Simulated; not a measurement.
The input:

```yaml
crystal:
  lattice:
    - [0.0, 3.06065, 3.06065]
    - [3.06065, 0.0, 3.06065]
    - [3.06065, 3.06065, 0.0]
  atoms:
    - { symbol: Pb, position: [0.0, 0.0, 0.0] }
    - { symbol: Se, position: [0.5, 0.5, 0.5] }
kpoints:
  mp_grid: { grid: [8, 8, 8] }
  band_path:
    path:
      - [0.0, 0.0, 0.0]
      - [0.5, 0.0, 0.5]
      - [0.5, 0.25, 0.75]
      - [0.375, 0.375, 0.75]
      - [0.0, 0.0, 0.0]
      - [0.5, 0.5, 0.5]
      - [0.625, 0.25, 0.625]
      - [0.5, 0.25, 0.75]
    npoints: 10
scf:
  occupations: { method: fermi_dirac, width: 0.05 }
hamiltonian:
  xc: r2scan
  pseudopotentials: { kind: all_electron, lapw: { basis_error: 0.001 } }
output:
  forces: true
  stress: true
  eigenvalues: true
```

System: rocksalt PbSe, space group Fm-3m, 2 atoms in the primitive cell.

Level of theory: r2SCAN, all-electron LAPW, no spin polarisation, no spin-orbit coupling, 8×8×8 k mesh.

What will the band structure and density of states look like? The path is Γ–X–W–K–Γ–L–U–W.

A semiconductor. The gap along this path is 0.57 eV and direct: both edges lie at L. The top valence level at L is a single band, not degenerate (spin aside). The top valence band spans 3.4 eV and the lowest conduction band 4.5 eV. The direct gaps are 0.57 eV at L, 6.16 eV at U and 7.07 eV at Γ.

Spin-orbit coupling is left out, which matters for Pb and Se and can close so small a gap.

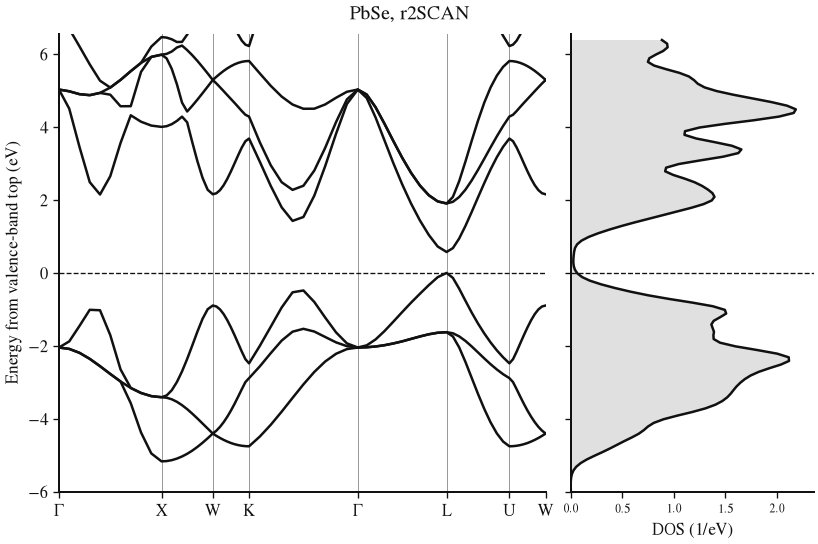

Band structure and density of states. Energies are counted from the top of the valence band. The path runs straight from each named point to the next. The DOS curve is built from the levels of the k mesh with Gaussians 0.55 eV wide, which also blur the band edges; ripples of that width can come from the mesh.

Time and hardware: a run of the r2SCAN band structure behind this (2 atoms in its input) took 20 s of wall time on one thread of Arm Neoverse V1, with a peak memory of 0.37 GiB. Command: `dft run input.yaml --threads 1 --pin off --max-ram 3072MiB --backend cpu --events-out ev --progress --plain --runs-dir out`. The host was shared with other jobs. The program was a development build.
